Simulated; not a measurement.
**Ni2SbTe2: band-structure calculation (part 1 of 2)**

System: Ni2SbTe2 (P6₃/mmc, 10 atoms in the cell).
Method: DFT with PBE, PAW plane waves, no spin polarisation.

The structure derives from an entry of the Crystallography Open Database. It belongs to a series of runs on one base structure; here: semilocal partner. Figures and captions count atoms from 1; the log counts them from 0 in places.

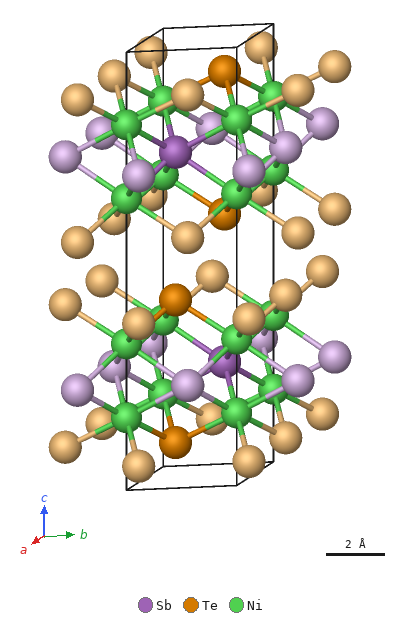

Figure 1. The input geometry (ball-and-stick view of the cell of the calculation, seen slightly off an axis; neighbours outside the cell are drawn fainter).

### Results in brief

```json
{"quantity": "outcome", "value": "converged"}
{"quantity": "space group (tolerance 0.01 Å)", "value": "P6₃/mmc (194)"}
{"quantity": "electrons treated", "value": "166"}
{"quantity": "free energy", "value": "−64250.2894 eV"}
{"quantity": "Fermi energy", "value": "12.867 eV"}
{"quantity": "pressure", "value": "1.14 GPa"}
{"quantity": "electronic character", "value": "metal"}
{"quantity": "largest force (length of the vector)", "value": "0.097 eV/Å"}
{"quantity": "hardware", "value": "1 thread of an Arm (aarch64) CPU, shared host"}
{"quantity": "wall time", "value": "2.4 min"}
{"quantity": "peak memory", "value": "1.1 GiB"}
```

### Notes

Warnings of the run: the structure was made exactly symmetric. The run has no spin polarisation, so a magnetic state may lie lower.

### Input
```yaml
crystal:
  lattice:
    - [3.92094, 0.0, 0.0]
    - [-1.96047, 3.395637, 0.0]
    - [0.0, 0.0, 15.705863]
  atoms:
    - { symbol: Sb, position: [0.3333, 0.6667, 0.25] }
    - { symbol: Sb, position: [0.6666, 0.3333, 0.75] }
    - { symbol: Te, position: [0.3333, 0.6667, 0.58729] }
    - { symbol: Te, position: [0.6666, 0.3333, 0.08729] }
    - { symbol: Te, position: [0.3333, 0.6667, 0.91271] }
    - { symbol: Te, position: [0.6667, 0.3334, 0.41271] }
    - { symbol: Ni, position: [0.0, 0.0, 0.1658] }
    - { symbol: Ni, position: [0.0, 0.0, 0.6658] }
    - { symbol: Ni, position: [0.0, 0.0, 0.3342] }
    - { symbol: Ni, position: [0.0, 0.0, 0.8342] }
  symmetry: { tolerance: 0.0003 }
kpoints:
  mp_grid: { grid: [10, 10, 3], shift: [0, 0, 0] }
  band_path:
    path:
      - [0.0, 0.0, 0.0]
      - [0.49999981, 2.5e-07, 0.0]
      - [0.33333321, 0.3333337, 0.0]
      - [0.0, 0.0, 0.0]
      - [0.0, 0.0, 0.5]
      - [0.49999981, 2.5e-07, 0.5]
      - [0.33333321, 0.3333337, 0.5]
      - [0.0, 0.0, 0.5]
      - [0.49999981, 2.5e-07, 0.5]
      - [0.49999981, 2.5e-07, 0.0]
      - [0.33333321, 0.3333337, 0.5]
    npoints: 7
magnetization:
  spin_polarized: false
scf:
  occupations: { method: fermi_dirac, width: 0.0236 }
  lower_state_search: "off"
  max_iter: 200
hamiltonian:
  pseudopotentials: { kind: paw }
  xc: pbe
basis:
  ecutwfc: 420
  fft_grid_basis: typed
output:
  forces: true
  stress: true
  eigenvalues: true
  bader: true
  populations: true
  elf: true
  write_potential: true
  volumetric_format: npy
  dos:
    e_range: [-12, 8]
    de: 0.05
    projected: { site_lists: { Ni: [Ni], Sb: [Sb], Te: [Te] } }
  write_density: true
checkpoint:
  read: saved_state
```

Run as:
```bash
dft run input.yaml --threads 1 --pin off --max-ram 2560MiB --backend cpu --events-out ev --progress --plain --runs-dir out
```

### The program's output
```
Warning: the atoms were moved onto the symmetric positions of the space group found under crystal.symmetry.tolerance 3.0e-4 (fractional; no operation is sought that the atoms, as they stand in a round, miss by more than twice it, and no atom is moved by as much as it), and the run uses the moved positions. Before a round's move an operation carried an atom to 4.31e-4 Å from where it should land, the largest such distance. Atom 0 (counting from 0) moved farthest, by 2.26e-4 Å; the longest move in fractions of the cell, of whichever atom, is 0.24 of the tolerance, in 1 round. To run the atoms as typed, lower crystal.symmetry.tolerance until the operations that they miss are no longer found, or set crystal.symmetry.detect: false (a key that needs symmetry detection or time reversal refuses this as the deck is read). The positions used, in the order of the run's atom list: position: [0.3333333333333333, 0.6666666666666667, 0.25]; position: [0.6666666666666666, 0.3333333333333333, 0.75]; position: [0.3333333333333333, 0.6666666666666667, 0.58729]; position: [0.6666666666666666, 0.3333333333333333, 0.08729]; position: [0.3333333333333333, 0.6666666666666667, 0.91271]; position: [0.6666666666666666, 0.3333333333333333, 0.41271]; position: [2.405573570202213e-17, -2.4609695249526442e-17, 0.1658]; position: [2.405573570202213e-17, -2.4609695249526442e-17, 0.6658]; position: [2.405573570202213e-17, -2.4609695249526442e-17, 0.3342]; position: [2.405573570202213e-17, -2.4609695249526442e-17, 0.8342]; The lattice was moved too: crystal.lattice misses the space group found at crystal.symmetry.tolerance 3.0e-4 in a digit that the deck types, which is why this is a warning: making the lattice exact moves one of its numbers by a whole unit of that number's last typed decimal, or more. The operation that it misses by the most changes a squared length by the fraction 1.71e-6. The run uses the lattice that is a stretch of the typed one, with no rotation, onto the one that keeps every operation to a double's rounding (on a very oblique basis the stretch itself rounds by more); the deck's lattice vector that moved farthest moved by 1.94e-6 Å. To run the lattice as typed, set crystal.symmetry.tolerance under 1.71e-6, the least fraction by which an operation that the lattice misses changes a squared length (the same key also sets how far an atom may lie from its image, so lowering it can lose operations that the atoms keep only within it), or set crystal.symmetry.detect: false, as for the atoms. crystal.lattice made exact, in Å and degrees: [[3.920941936020731, 0.0, 0.0], [-1.9604709680103656, 3.395635323357692, 0.0], [0.0, 0.0, 15.705863]]. Pasted over the deck's crystal.lattice, beside positions in fractional coordinates, it runs the same cell (given as lengths and angles, that cell in the form's own orientation, a rigid turn of the misfit's size from the one run here, for which a checkpoint.post_process_only pass over this run's state can be refused: where this run relaxes nothing, give such a pass this deck's own crystal.lattice, as typed; behind a relaxation, as crystal.lattice, the state's own cell, identity.cell in its checkpoint.json), and a matrix so pasted ends this notice, except on a very skew basis of the lattice, where the rounding of the pasted numbers themselves can read as a misfit: the cell is then moved again, and that move is told again. The lattice as run is in this notice's lattice.as_run_ang field (Run.prep()["deck_notices"] in Python, the deck_notice line of an events file, deck_notices of dft run --dry-run=json, or deck_notices in record.json in the deck's checkpoint.write directory).
Warning: checkpoint.read: basis.xc_grid differs: saved 1, current 2 (points along each axis for each point of the dense box; where the key is left out runs that use forces, runs that use the stress, dielectric runs by a finite field, finite-displacement phonons, runs of phonons.displacement_patterns under a GGA or a meta-GGA, phonons by method: dfpt, dielectric runs by the response, runs on support functions, runs on PAW files under a meta-GGA or a hybrid on one, runs at kind: all_electron or under a hybrid on a GGA, runs under a text's formulas of a gradient, and runs on PAW files that evaluate rPW86 or Becke's exchange or LYP's correlation can take a finer level, which can go by the root key accuracy; a number is taken as typed: the saved number, typed, holds this deck to the state's level, where the deck is accepted there); the SCF iterates at this deck's level from the saved density; a trajectory continued from that state goes on on another energy surface; basis.xc_grid: 1, typed and accepted, keeps it on the saved one
Engine: dft, aarch64-unknown-linux-gnu
Pseudopotentials: kind: paw
Pseudopotential: Sb, paw, valence charge 15, recommended cutoff 420 eV (normal), Sb.paw
Pseudopotential: Te, paw, valence charge 16, recommended cutoff 420 eV (normal), Te.paw
Pseudopotential: Ni, paw, valence charge 18, recommended cutoff 420 eV (normal), Ni.paw
Functional definition: PBE
  parameter kappa = 0.804
  parameter beta = 0.06672455060314922
  exchange = pbe_x(kappa = kappa, mu = beta*pi^2/3)
  correlation = pbe_c(beta = beta)
Crystal: 10 atoms, lattice volume = 209.109 Å³
Basis set: ecut = 420 eV, 4145 PW (Γ), exchange–correlation on 54×54×216 points (8 copies of the dense FFT grid, shifted against one another)
Bands: 100, of which v1, the nominal top of the filled ones, is band 83 counted from 1 (82 counted from 0)
Symmetry: 24 space group operations
Space group: P63/mmc (ITA 194), of the structure as read, at distance tolerance 1.8e-3 Å
k-points: 28 of 300
Non-local potential: Sb, projectors of the file, l = 0: 2, l = 1: 2, l = 2: 2, l = 3: 2
Non-local potential: Te, projectors of the file, l = 0: 2, l = 1: 2, l = 2: 2, l = 3: 2
Non-local potential: Ni, projectors of the file, l = 0: 3, l = 1: 2, l = 2: 3, l = 3: 1
PAW form: soft (Blöchl's): semilocal exchange-correlation on the pseudo side does not see the compensation charge
PAW one-centre angular grid: Sb, 590 points (default); XC on 64 Gauss nodes
PAW one-centre angular grid: Te, 590 points (default); XC on 64 Gauss nodes
PAW one-centre angular grid: Ni, 590 points (default); XC on 64 Gauss nodes
Initial density: read from a saved state, or passed on in memory by an earlier SCF of this step, an earlier step, the calling program or the single point that the run made first
Initial wavefunctions: pseudopotential atomic-orbital guess
Functional: x = pbe(κ = 0.804, μ = 0.2195149727645171), c = pbe(β = 0.06672455060314922)
iter 1 solved again at ethr=1.74e-6 eV; its pass at ethr=3.10e-3 eV (dr2=2.89e-3 eV) is discarded
SCF iter   1: F=—  HF=-64250.289510 eV  |F-HF|=—  |Δ(HF+E_count)|=         —  Δρ=9.34e-4  dr2=3.25e-3  ethr=1.74e-6  ⟨swp⟩=3.9  Hψ=17532  notcnv=0
preconditioner: auto → LDOS  [metal: Δε(μ)=0.018 eV  Ē_g=8.024 eV  σ=0.024 eV  W_gap=0.18  n_scr=66 (ndim 8)  ℏωp=22.1 eV  f_vac=0.016  D(μ)=6.82/eV (n_scr^D=54)  β→1.0]
SCF iter   2: F=—  HF=-64250.289548 eV  |F-HF|=—  |Δ(HF+E_count)|=   3.82e-5  Δρ=7.17e-4  dr2=9.93e-4  ethr=1.74e-6  ⟨swp⟩=2.0  Hψ=5151  notcnv=0
SCF iter   3: F=—  HF=-64250.289375 eV  |F-HF|=—  |Δ(HF+E_count)|=   1.72e-4  Δρ=5.10e-4  dr2=3.47e-4  ethr=5.98e-7  ⟨swp⟩=2.0  Hψ=4736  notcnv=0
SCF iter   4: F=—  HF=-64250.289328 eV  |F-HF|=—  |Δ(HF+E_count)|=   4.69e-5  Δρ=8.77e-5  dr2=1.36e-5  ethr=2.09e-7  ⟨swp⟩=2.0  Hψ=3306  notcnv=0
SCF iter   5: F=—  HF=-64250.289425 eV  |F-HF|=—  |Δ(HF+E_count)|=   9.67e-5  Δρ=5.73e-5  dr2=5.05e-6  ethr=8.22e-9  ⟨swp⟩=2.0  Hψ=4670  notcnv=0
SCF iter   6: F=—  HF=-64250.289425 eV  |F-HF|=—  |Δ(HF+E_count)|=   2.02e-7  Δρ=2.06e-5  dr2=7.38e-7  ethr=3.04e-9  ⟨swp⟩=1.0  Hψ=2800  notcnv=0
SCF iter   7: F=-64250.289425 eV  HF=-64250.289425 eV  |F-HF|=1.37e-9  |Δ(HF+E_count)|=   4.79e-8  Δρ=1.68e-6  dr2=2.37e-9  ethr=6.02e-11  ⟨swp⟩=8.1  Hψ=18616  notcnv=0
SCF 1 converged in 7 iterations: F = -64250.289425 eV  dr2 = 2.37e-9
  greatest PAW one-centre occupation: 1.001 electrons in one spin orbital (limit 2), on the Ni atom at site 8 (counted from 0), in its partial waves of l = 1
```

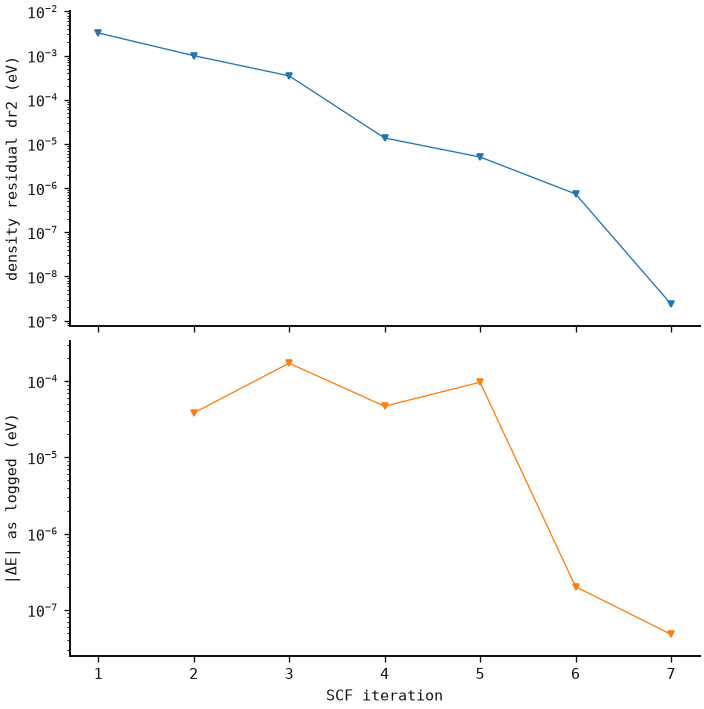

Figure 2. Convergence of the self-consistent field: density residual dr2 and size of the energy change against the SCF iteration. The residual falls at every step.

```
NSCF: frozen V_eff on 71 k-points
SCF converged after 7 iterations
Free energy (F): -64250.289425 eV
Harris-Foulkes:  -64250.289425 eV  (|F-HF|=1.37e-9)
Internal energy: -64250.277420 eV  (E = F + TS)
E sigma→0 (E₀):  -64250.283422 eV
Entropy (-TS):   -0.012005 eV (-1.201 meV/atom)
Fermi energy:    12.866933 eV
--- Per-component energies (eV) ---
  E_band       = -2582.774934
  E_kinetic    = 2278.211913
  E_local      = -27179.546673  (includes V_loc(G=0)·N_el)
  E_nonlocal   = 2043.121693
  E_hartree    = 12984.940618
  E_xc         = -1115.483306
  E_vxc        = -1049.921010  (∫ρ·V_xc dr)
  E_paw        = -34338.221294  (= ΣΔE_a)
  E_vpaw       = -4644.523588  (= ΣTr[D̂ρ^β])
  E_aug_tail   = 0.001134  (compensation charges beyond the density's cutoff)
  E_ewald      = -18923.301504
  E_smearing   = -0.012005  (= −TS)
  E_closure    = -0.000000  (closes the sum)
  Σ components = -64250.289425   (vs F -64250.289425, Δ=0.00e0)
--- Forces (eV/Å), atoms counted from 1 ---
  atom   1  Sb    -0.00000000    -0.00000000     0.00000000
  atom   2  Sb    -0.00000000     0.00000000     0.00000000
  atom   3  Te     0.00000000     0.00000000     0.09694502
  atom   4  Te     0.00000000    -0.00000000     0.09694502
  atom   5  Te     0.00000000     0.00000000    -0.09694502
  atom   6  Te     0.00000000    -0.00000000    -0.09694502
  atom   7  Ni    -0.00000000    -0.00000000    -0.03101796
  atom   8  Ni    -0.00000000     0.00000000    -0.03101796
  atom   9  Ni    -0.00000000    -0.00000000     0.03101796
  atom  10  Ni    -0.00000000     0.00000000     0.03101796
  max |Σ_I F_I| component: 5.55e-17 eV/Å
--- Stress (GPa, compression-positive) ---
        1.281262      -0.000000       0.000000
       -0.000000       1.281262       0.000000
        0.000000       0.000000       0.847103
  P = ⅓ Tr σ = 1.1365 GPa (11.365 kbar)
--- Band table (eV; the first three rows and the last of 28) ---
```
